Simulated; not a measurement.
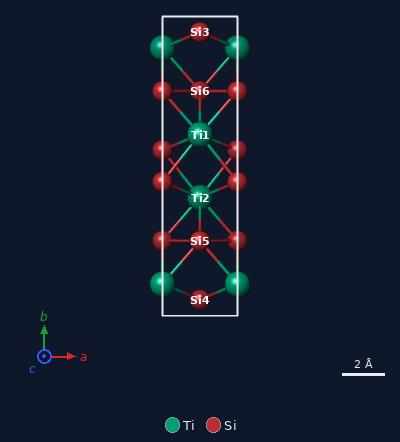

Fig. 1: The structure as given in the input (ball-and-stick view of the cell 2 times as large as that of the calculation, set on its symmetry axes, along the c axis; atoms are numbered from 1 in the order of the input). An atom can appear more than once, as a periodic image. Near neighbours in the periodic cell (some may lie outside the picture): Ti has 10 Si at 2.65 to 2.91 Å; Si has 2 Si at 2.36 Å and 6 Ti at 2.65 to 2.91 Å; Si has 4 Si at 2.54 Å and 4 Ti at 2.75 Å.

**TiSi2: single-point calculation**

System: TiSi2 (Cmcm, 6 atoms in the cell).
Method: DFT PBE, scalar-relativistic, plane waves, PAW, no spin polarisation.

The structure was made by swapping elements on the sites of another compound; it need not be a known phase. It belongs to a series of runs on one base structure; here: Zr -> Ti on all its sites. Figures and captions count atoms from 1; the log counts them from 0 in places.

What the program printed
```
basis.fft_grid_basis auto: the FFT boxes are laid along the combinations [[1, 1, 0], [0, 1, 0], [0, 0, 1]] of the cell's own vectors, 3.611, 7.428 and 3.585 Å long. The dense box has 25×50×24 points. Along the cell's own vectors, as sized, it would have 50×50×24, 2.00 times as many. Of the 8 symmetry operations that the crystal satisfies within crystal.symmetry.tolerance (time reversal apart; of a slab, those that keep its plane) the dense box along the cell's own vectors carries 8, and the one as laid loses 4 of those. basis.fft_grid_basis: typed keeps the cell's own vectors: state it where this run's energies or levels are differenced outside the engine with another run's, or held beside a run that keeps those vectors.
Engine: dft, x86_64-unknown-linux-gnu
Pseudopotentials: kind: paw
Pseudopotential: Ti, paw, valence charge 12, recommended cutoff 420 eV (normal), Ti.paw
Pseudopotential: Si, paw, valence charge 4, recommended cutoff 420 eV (normal), Si.paw
Functional definition: PBE
  parameter kappa = 0.804
  parameter beta = 0.06672455060314922
  exchange = pbe_x(kappa = kappa, mu = beta*pi^2/3)
  correlation = pbe_c(beta = beta)
Crystal: 6 atoms, lattice volume = 93.275 Å³
Basis set: ecut = 420 eV, 1821 PW (Γ), FFT grids on a1+a2, a2, a3, exchange–correlation on 50×100×48 points (8 copies of the dense FFT grid, shifted against one another)
Bands: 26, of which v1, the nominal top of the filled ones, is band 20 counted from 1 (19 counted from 0)
Symmetry: 8 space group operations
Space group: Cmcm (ITA 63), of the structure as read, at distance tolerance 4.5e-5 Å
k-points: 52 of 216
Non-local potential: Ti, projectors of the file, l = 0: 3, l = 1: 2, l = 2: 3, l = 3: 1
Non-local potential: Si, projectors of the file, l = 0: 2, l = 1: 2, l = 2: 2
PAW form: soft (Blöchl's): semilocal exchange-correlation on the pseudo side does not see the compensation charge
PAW one-centre angular grid: Ti, 590 points (default); XC on 64 Gauss nodes
PAW one-centre angular grid: Si, 110 points (default); XC on 64 Gauss nodes
Initial density: superposition of atomic densities (neutral atoms: chi_scale 0, normalization atom), corrected by the library's trained network
Initial wavefunctions: pseudopotential atomic-orbital guess
Functional: x = pbe(κ = 0.804, μ = 0.2195149727645171), c = pbe(β = 0.06672455060314922)
SCF iter   1: F=—  HF=-7545.697088 eV  |F-HF|=—  |Δ(HF+E_count)|=         —  Δρ=3.95e-3  dr2=1.66e-2  ethr=1.77e-3  ⟨swp⟩=6.1  Hψ=6614  notcnv=0
preconditioner: auto → Kerker (q_TF=auto, 2.369 Å⁻¹)  [metal: Δε(μ)=0.042 eV  Ē_g=6.011 eV  σ=0.100 eV  W_gap=0.22  n_scr=18 (ndim 8)  ℏωp=18.8 eV  f_vac=0.000  D(μ)=2.02/eV (n_scr^D=14)]
SCF iter   2: F=—  HF=-7545.695774 eV  |F-HF|=—  |Δ(HF+E_count)|=   1.31e-3  Δρ=1.79e-3  dr2=3.33e-3  ethr=4.15e-5  ⟨swp⟩=1.3  Hψ=1790  notcnv=0
SCF iter   3: F=—  HF=-7545.695837 eV  |F-HF|=—  |Δ(HF+E_count)|=   6.29e-5  Δρ=4.41e-4  dr2=3.21e-4  ethr=8.33e-6  ⟨swp⟩=2.0  Hψ=1523  notcnv=0
SCF iter   4: F=—  HF=-7545.695820 eV  |F-HF|=—  |Δ(HF+E_count)|=   1.71e-5  Δρ=9.42e-5  dr2=1.56e-5  ethr=8.03e-7  ⟨swp⟩=2.1  Hψ=1550  notcnv=0
SCF iter   5: F=—  HF=-7545.696004 eV  |F-HF|=—  |Δ(HF+E_count)|=   1.84e-4  Δρ=2.60e-5  dr2=6.97e-7  ethr=3.91e-8  ⟨swp⟩=2.0  Hψ=1736  notcnv=0
SCF iter   6: F=-7545.696004 eV  HF=-7545.696004 eV  |F-HF|=2.78e-8  |Δ(HF+E_count)|=   6.80e-8  Δρ=5.96e-6  dr2=4.99e-8  ethr=2.50e-10  ⟨swp⟩=7.8  Hψ=5906  notcnv=0
SCF 1 converged in 6 iterations: F = -7545.696004 eV  dr2 = 4.99e-8
  greatest PAW one-centre occupation: 0.999 electrons in one spin orbital (limit 2), on the Ti atom at site 1 (counted from 0), in its partial waves of l = 0
```

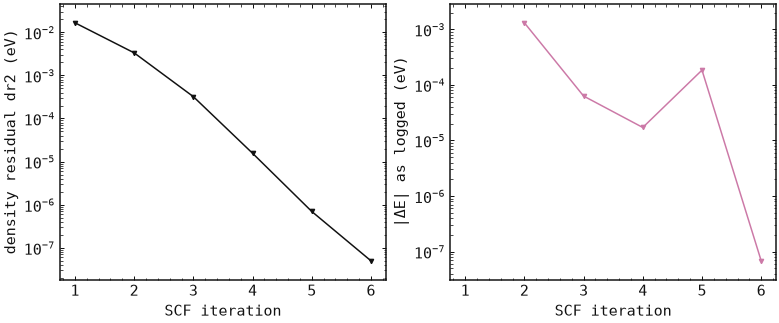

Fig. 2: Convergence of the self-consistent field: density residual dr2 and size of the energy change against the SCF iteration. The residual falls at every step.

```
SCF converged after 6 iterations
Free energy (F): -7545.696004 eV
Harris-Foulkes:  -7545.696004 eV  (|F-HF|=2.78e-8)
Internal energy: -7545.685981 eV  (E = F + TS)
E sigma→0 (E₀):  -7545.690992 eV
Entropy (-TS):   -0.010023 eV (-1.670 meV/atom)
Fermi energy:    11.621180 eV
--- Per-component energies (eV) ---
  E_band       = -277.470338
  E_kinetic    = 709.273131
  E_local      = -2168.075290  (includes V_loc(G=0)·N_el)
  E_nonlocal   = 117.981849
  E_hartree    = 925.203375
  E_xc         = -418.963581
  E_vxc        = -435.469995  (∫ρ·V_xc dr)
  E_paw        = -4145.957098  (= ΣΔE_a)
  E_vpaw       = -351.582218  (= ΣTr[D̂ρ^β])
  E_aug_tail   = 0.000259  (compensation charges beyond the density's cutoff)
  E_ewald      = -2565.148625
  E_smearing   = -0.010023  (= −TS)
  E_closure    = 0.000000  (closes the sum)
  Σ components = -7545.696004   (vs F -7545.696004, Δ=0.00e0)
--- Forces (eV/Å), atoms counted from 1 ---
  atom   1  Ti     0.00000000     0.10365908     0.00000000
  atom   2  Ti     0.00000000    -0.10365908     0.00000000
  atom   3  Si     0.00000000    -0.60386395     0.00000000
  atom   4  Si     0.00000000     0.60386395     0.00000000
  atom   5  Si     0.00000000     0.04165257     0.00000000
  atom   6  Si     0.00000000    -0.04165257     0.00000000
  max |Σ_I F_I| component: 1.11e-16 eV/Å
--- Stress (GPa, compression-positive) ---
       -7.414231       0.000000       0.000000
        0.000000      -9.754928       0.000000
        0.000000       0.000000      -4.240305
  P = ⅓ Tr σ = -7.1365 GPa (-71.365 kbar)
--- Band table (eV; the first three rows and the last of 52) ---
  k-point 0: bands = ["-45.4891", "-45.4853", "-21.8204", "-21.7827", "-21.7765", "-21.7736", "-21.7225", "-21.7110", "-0.9319", "0.6763", "3.6242", "8.6106", "8.8946", "8.9181", "9.0320", "9.1696", "9.2223", "9.4531", "9.7146", "11.9488", "12.1739", "12.4010", "12.4233", "12.8793", "13.0224", "13.2090"]
  k-point 1: bands = ["-45.4881", "-45.4847", "-21.8164", "-21.7810", "-21.7764", "-21.7757", "-21.7338", "-21.7245", "-0.6102", "0.9564", "3.9084", "6.5038", "7.2900", "9.0996", "9.1120", "9.4797", "9.4949", "9.6736", "10.5644", "11.5976", "11.9672", "11.9868", "12.6037", "13.3252", "13.4393", "13.5056"]
  k-point 2: bands = ["-45.4859", "-45.4839", "-21.8072", "-21.7863", "-21.7775", "-21.7744", "-21.7539", "-21.7507", "0.3370", "1.7900", "3.7540", "4.8180", "5.4658", "8.2226", "9.5403", "9.5612", "9.7559", "9.9521", "11.0817", "11.4932", "11.7000", "11.7921", "13.0753", "13.1010", "13.1442", "13.5489"]
  k-point 51: bands = ["-45.4841", "-45.4841", "-21.7994", "-21.7994", "-21.7747", "-21.7747", "-21.7614", "-21.7614", "2.2600", "2.2600", "2.4846", "2.4846", "8.0077", "8.0077", "8.5132", "8.5132", "9.8483", "9.8483", "10.8341", "10.8341", "11.7531", "11.7531", "13.1978", "13.1978", "13.7513", "13.7513"]
```

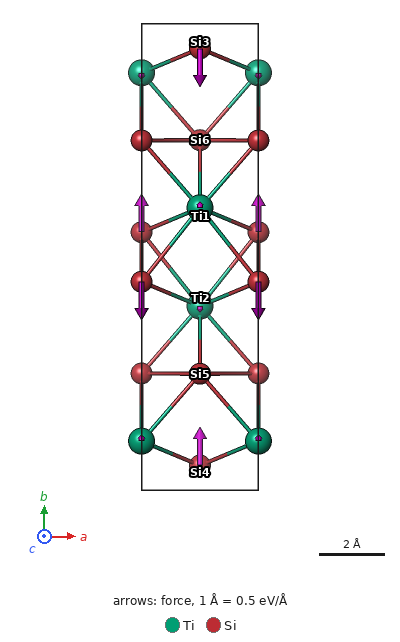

Fig. 3: Forces on the atoms as pink arrows (ball-and-stick view of the cell 2 times as large as that of the calculation, set on its symmetry axes, along the c axis; atoms are numbered from 1 in the order of the input); the smallest are left out. The largest act on Si3, Si4 (0.60 eV/Å). The geometry is not a stationary point of this energy.

The run was set up as follows.

Input file
```yaml
crystal:
  lattice:
    - [1.8053389588, -7.2054245484, 0.0]
    - [1.8053389588, 7.2054245484, 0.0]
    - [0.0, 0.0, 3.5852352114]
  atoms:
    - { symbol: Ti, position: [0.8946665394, 0.1053334606, 0.75] }
    - { symbol: Ti, position: [0.1053334606, 0.8946665394, 0.25] }
    - { symbol: Si, position: [0.5530999447, 0.4469000553, 0.75] }
    - { symbol: Si, position: [0.4469000553, 0.5530999447, 0.25] }
    - { symbol: Si, position: [0.2503123053, 0.7496876947, 0.75] }
    - { symbol: Si, position: [0.7496876947, 0.2503123053, 0.25] }
basis:
  ecutwfc: 420
kpoints:
  mp_grid: { grid: [6, 6, 6] }
hamiltonian:
  xc: pbe
scf:
  occupations: { method: gaussian, width: 0.1 }
output:
  forces: true
  stress: true
  eigenvalues: true
```

Run as:
```bash
dft run input.yaml --threads 2 --pin off --max-ram 5120MiB --backend cpu --events-out ev --progress --plain --runs-dir out
```

Key numbers

```csv
quantity,value
outcome,converged
space group (tolerance 0.01 Å),Cmcm (63)
electrons treated,40
free energy,−7545.6960 eV
Fermi energy,11.621 eV
gap on the k-point mesh,none (metallic)
pressure,−7.14 GPa
largest force (length of the vector),0.604 eV/Å
hardware,"2 threads of AMD EPYC (Zen 3), 32 GiB of memory available, shared host"
wall time,2.7 s (CPU time 5.1 s)
peak memory,0.43 GiB
```
